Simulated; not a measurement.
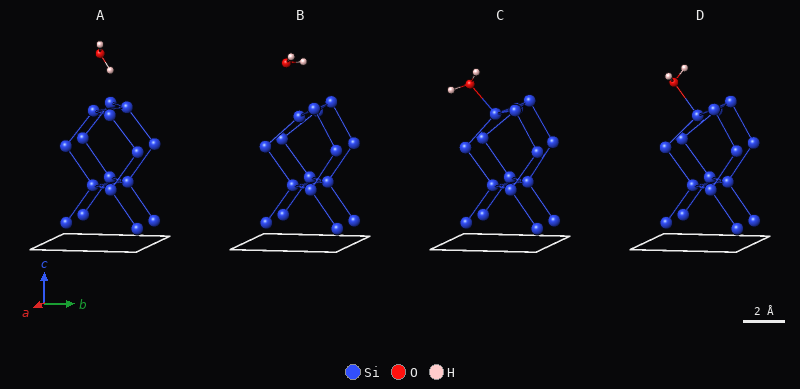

4 geometries from one constrained relaxation of a slab of composition Si16H2O (cut from the Fd-3m phase), in shuffled order. A ball-and-stick model of the cell of the calculation, outlined in the plane, without the vacuum (origin shifted), seen slightly off an axis.

Case: 1 H2O a cell, tilted, over a bridge Si-Si site. The slab is the (1 1 0) face of Si with H2O on it. 8 atoms are held fixed.

Level of theory: DFT PBE+D3(BJ), scalar-relativistic, plane waves, PAW. Settings: plane-wave cutoff 420 eV; k-point mesh 2 × 3 × 1; occupations gaussian; smearing width 0.05 eV; no spin polarisation; dipole correction; atoms relaxed in a fixed cell; force threshold 0.04 eV/Å; at most 100 steps.

**Order the frames from highest to lowest energy.**

A, B, D, C. They are steps 0, 10, 21, 35, at +1.214 eV per cell of the calculation, +0.504 eV per cell of the calculation, +0.313 eV per cell of the calculation relative to the last. After 33 accepted moves (35 points after the start) the energy has fallen by 1.214 eV per cell of the calculation. Largest force component left free by the constraints: 0.73 eV/Å at the start, 0.032 eV/Å at the end. The line search rejected the trial steps at points 31, 33 of the run, counted from 0. The largest move is that of an H atom, 3.35 Å at 48° to the normal (−c side). Largest moves by element: H 3.35 Å, O 2.34 Å, Si 0.46 Å. The cell stays as it was. Some distances before and after: O–Si 2.961 → 1.966 Å, Si–Si 2.298 → 2.373 Å, Si–Si 2.298 → 2.351 Å, Si–Si 2.370 → 2.324 Å. New near contacts form: O–Si (2.96 → 1.97 Å). Bond angles that change, for instance: Si–Si–Si 109.9° → 88.6°, Si–Si–Si 109.9° → 91.8°, Si–Si–Si 109.9° → 123.3°. The run may lie on a higher electronic state than the lowest, so the end point isn't shown to be the ground-state structure.

Limits of the set-up: the periodic images lie only 5.4 Å apart, so the values are limited by the cell's size.

The PBE+D3(BJ) relaxation behind this (19 atoms in its input) took 9.8 min on 2 threads of Arm Neoverse V1, with a peak memory of 1.1 GiB. Command: `dft run input.yaml --threads 2 --pin off --max-ram 5120MiB --backend cpu --events-out ev --progress --plain --runs-dir out`. The host was shared with other jobs. The program was a development build.
